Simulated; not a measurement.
Start from this file.

```cif
data_structure
_symmetry_space_group_name_H-M 'P 1'
_symmetry_Int_Tables_number 1
_cell_length_a 2.5180
_cell_length_b 2.5180
_cell_length_c 8.3046
_cell_angle_alpha 90.000
_cell_angle_beta 90.000
_cell_angle_gamma 120.000
_cell_volume 45.60
loop_
_atom_site_label
_atom_site_type_symbol
_atom_site_fract_x
_atom_site_fract_y
_atom_site_fract_z
_atom_site_occupancy
C1 C 0.00000 0.00000 0.09297 1
C2 C 0.00000 0.00000 0.59297 1
C3 C 0.00000 0.00000 0.40703 1
C4 C 0.00000 0.00000 0.90703 1
C5 C 0.33333 0.66667 0.15553 1
C6 C 0.66667 0.33333 0.65553 1
C7 C 0.33333 0.66667 0.34447 1
C8 C 0.66667 0.33333 0.84447 1
```

What would you see if this were drawn?

The element is carbon. It takes space group P6_3/mmc (No. 194) on a primitive hexagonal lattice. The cell holds eight atoms. C is linked to four C in a tetrahedral arrangement at 1.54 to 1.57 Å. The bonds build a three-dimensional framework.

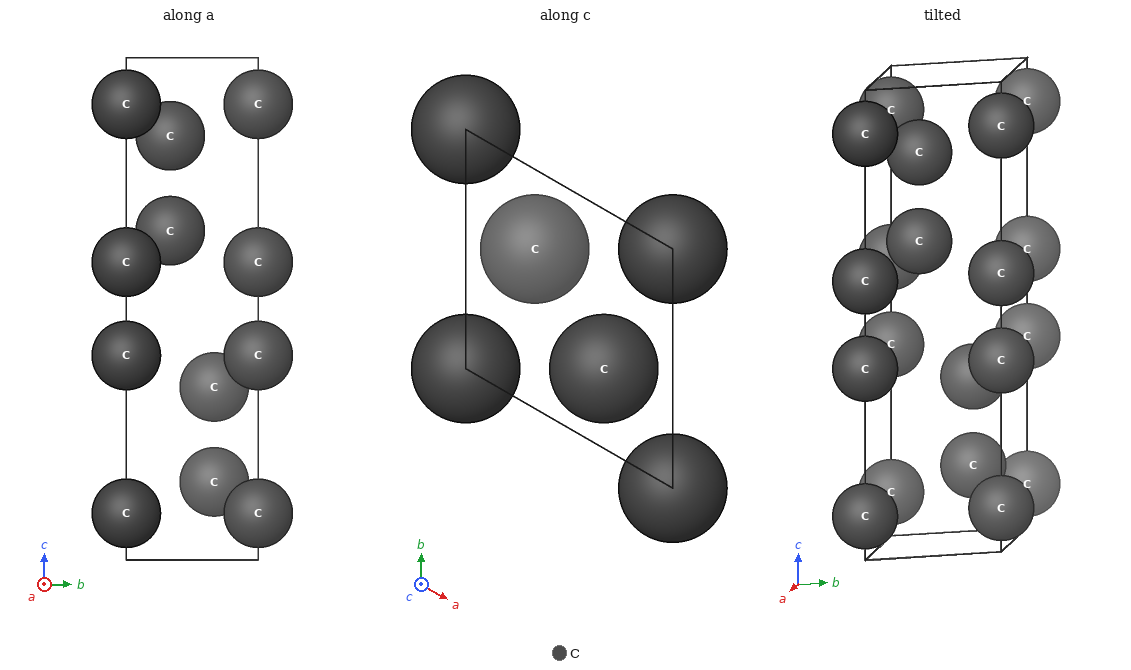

This spheres-only model is shown along the a axis, along the c axis and slightly off an axis. The conventional unit cell is drawn as a box. Colours: carbon dark grey.

The model was built from an entry, possibly a prediction, of the Crystallography Open Database. The geometry was optimised with the program, DFT PBE, scalar-relativistic, plane waves, PAW.

Time and hardware: the PBE cell relaxation behind this (8 atoms in its input) needed 76 s on 2 threads of Intel Xeon Platinum 8488C (Sapphire Rapids), with a peak memory of 0.67 GiB. The command was `dft run input.yaml --threads 2 --pin off --max-ram 5120MiB --backend cpu --events-out ev --progress --plain --runs-dir out`. The host was shared, and the program was a development build.
